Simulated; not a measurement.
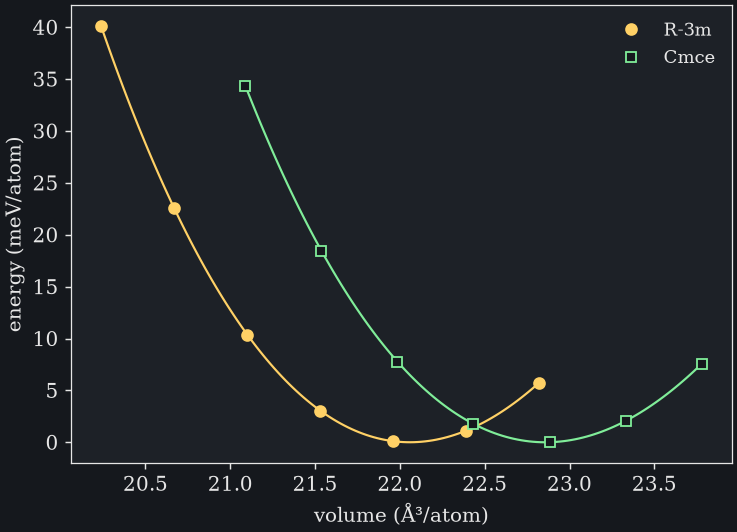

The figure shows the energy against volume, with one curve for each structure, for As. Each energy curve has its own zero, so the curves don't rank the structures.

Computed with an electronic-structure code: plane-wave DFT, no spin polarisation; energies at scaled volumes of the given cell, shape and fractions fixed, counted from the fit's minimum, third-order Birch-Murnaghan fit. Level: r2SCAN.

- occupations: Fermi–Dirac
- smearing width: 0.05 eV
- potentials: built-in PAW
- wave cutoff: 500 eV
- density cutoff: 2000 eV

Settings that differ: R-3m: k mesh 9×9×9; Cmce: k mesh 8×8×6.

Q: Order the curves by fitted equilibrium volume, smallest first.

A: R-3m 22.059, Cmce 22.858 Å³/atom.

Q: Order the curves by fitted bulk modulus, smallest first.

A: Cmce 69.9, R-3m 74.0 GPa.

Limits of the calculation: shape and atomic fractions are frozen while scaling, which makes layered, chain and framework solids too stiff.

The computed values:

R-3m:
```csv
volume (Å³/atom),energy (meV/atom)
20.24,40.10
20.67,22.56
21.10,10.38
21.53,3.05
21.96,0.10
22.39,1.13
22.82,5.76
```

Cmce:
```csv
volume (Å³/atom),energy (meV/atom)
21.09,34.38
21.54,18.48
21.99,7.78
22.43,1.77
22.88,0.01
23.33,2.07
23.78,7.57
```

Of two timed runs behind this (r2SCAN equation of state; inputs of 2 to 4 atoms), the shorter needed 36 s of wall time and the longer 78 s, on 2 threads of Arm Neoverse V1 or Intel Xeon Platinum 8488C (Sapphire Rapids). The hosts were shared, and the program was a development build.
